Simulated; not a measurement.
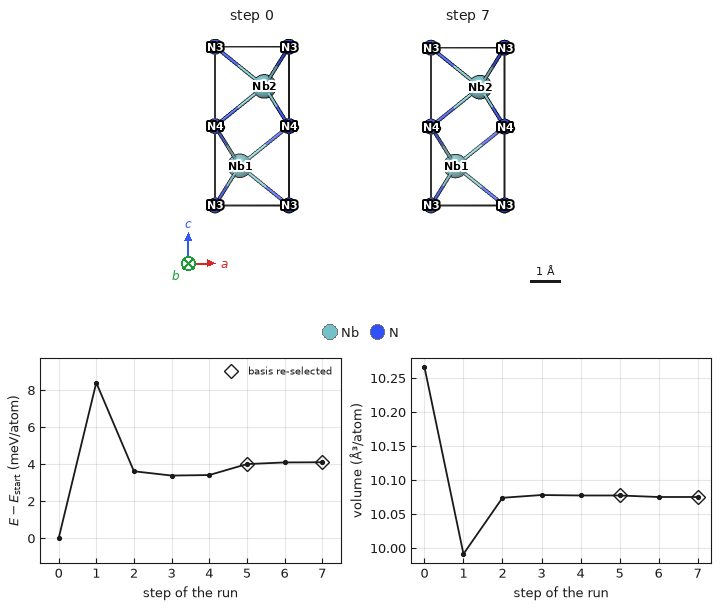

First and last geometry of a relaxation of solid NbN (set up in P6_3/mmc), with the history of the run. The picture is a ball-and-stick view of the cell of the calculation, seen along the b axis.

Case: relaxed at 7 GPa.

Level of theory: DFT LDA, scalar-relativistic, plane waves, PAW.

Input
```yaml
crystal:
  lattice:
    - [2.9436207437, 0.0, 0.0]
    - [-1.4718103719, 2.5492503431, 0.0]
    - [0.0, 0.0, 5.4724446308]
  atoms:
    - { symbol: Nb, position: [0.3333333333, 0.6666666667, 0.25] }
    - { symbol: Nb, position: [0.6666666667, 0.3333333333, 0.75] }
    - { symbol: "N", position: [0.0, 0.0, 0.0] }
    - { symbol: "N", position: [0.0, 0.0, 0.5] }
basis:
  ecutwfc: 420
kpoints:
  mp_grid: { grid: [18, 18, 8] }
hamiltonian:
  xc: lda
scf:
  occupations: { method: fermi_dirac, width: 0.15 }
output:
  forces: true
  stress: true
  eigenvalues: true
relax:
  adjacent_minimum: "off"
  f_tol: 0.001
  max_steps: 60
  cell: { stress_tol: 0.02, p_target: 7.0 }
```

Launched with:
```bash
dft run input.yaml --threads 1 --pin off --max-ram 3072MiB --backend cpu --events-out ev --progress --plain --runs-dir out
```

Q: What do the curves and the structures tell?

A: It converged. After 5 accepted moves (7 points after the start) the energy has risen by 4.1 meV per atom. With the target pressure of 7 GPa, the enthalpy E + pV changes by −4.2 meV per atom. All forces vanish by symmetry, so only the cell relaxes. The pressure goes from 0.00 to 7.00 GPa. At 2 points the geometry stayed and the basis and grid were re-selected for the new cell (energy shift of 0.6 meV per atom at most each time). No atom moves by more than 0.005 Å relative to the cell. The volume changes by −1.9 %, with a = b 2.944 → 2.925 Å (−0.6 %), c 5.472 → 5.439 Å (−0.6 %). Some distances before and after: Nb1–Nb2 3.221 → 3.201 Å, Nb1–Nb1 2.944 → 2.925 Å, Nb1–N3 2.182 → 2.168 Å. The space group stays P6_3/mmc (No. 194).

Cost: the LDA cell relaxation behind this (4 atoms in its input) needed 2.5 min on one thread of Intel Xeon at 2.5 GHz (Skylake/Cascade Lake), with a peak memory of 0.45 GiB. The host was shared with other jobs. The program was a development build.
